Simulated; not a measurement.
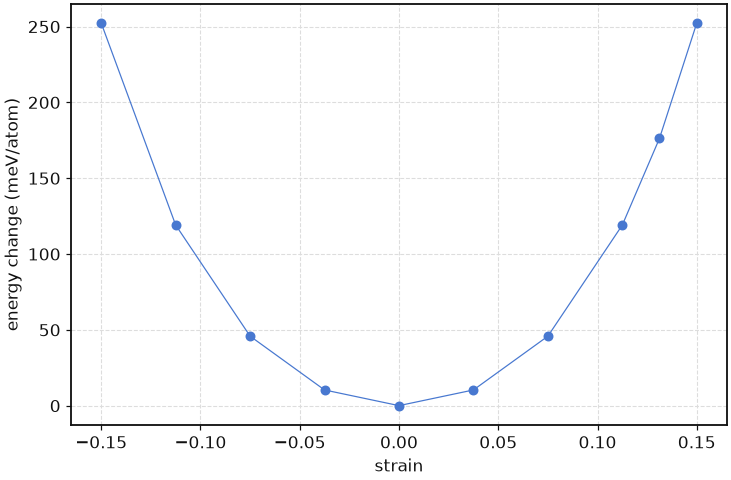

The figure shows the energy change against strain for CdSe, space group Fm-3m (No. 225).

Structure:
```
CELL_PARAMETERS angstrom
0.00000 2.87396 2.87396
2.87396 0.00000 2.87396
2.87396 2.87396 0.00000
ATOMIC_POSITIONS crystal
Cd 0.00000 0.00000 0.00000
Se 0.50000 0.50000 0.50000
```

Computed with an electronic-structure code: homogeneous strain of a crystal along one Voigt pattern with engineering shear, fractional coordinates fixed, by plane-wave density functional theory with PAW datasets, free energies less that of the undisturbed cell, pressure positive in compression; scalar-relativistic. Level: PBEsol, no spin polarisation.

- wave cutoff: 420 eV
- k mesh: 14×14×14
- occupations: Gaussian
- smearing width: 0.15 eV
- k shift: (0, 0, 0) (mesh steps)
- start: as given
- strain pattern: (1, -1, 0, 0, 0, 0) (xx yy zz yz xz xy with engineering shear)

The points at strain −0.1125, −0.0375, 0.075 and 0.15 follow from computed ones by symmetry.

From this curve and the settings, what does the calculation give for the tensile stress summed over the strain pattern and pressure at the same points?

The tensile stress summed over the strain pattern rises from −28.3 GPa at strain −0.1500 to 28.3 GPa at 0.1500, and changes sign near 0.000. The pressure goes from 6.7 GPa at strain −0.1500 to 6.7 GPa at 0.1500, not monotonically, with a low of −3.9 GPa at 0.0000, and changes sign near −0.093 and 0.093.

```csv
strain,tensile stress summed over the strain pattern (GPa),pressure (GPa)
-0.1500,-28.3,6.7
-0.1125,-17.0,1.6
-0.0750,-9.4,-1.5
-0.0375,-4.1,-3.3
0.0000,0.0,-3.9
0.0375,4.1,-3.3
0.0750,9.4,-1.5
0.1125,17.0,1.6
0.1312,22.1,3.9
0.1500,28.3,6.7
```

Note: reference crystal is not relaxed.

Timing: 6 of the runs behind this (PBEsol single point; inputs of 2 atoms) took 6.9 to 28 s of wall time each (median 22 s), on one thread (processor not recorded). Launch command: `dft run input.yaml --threads 1 --pin off --max-ram 1228MiB --backend cpu --events-out ev --progress --plain --runs-dir out`. The program was a development build.
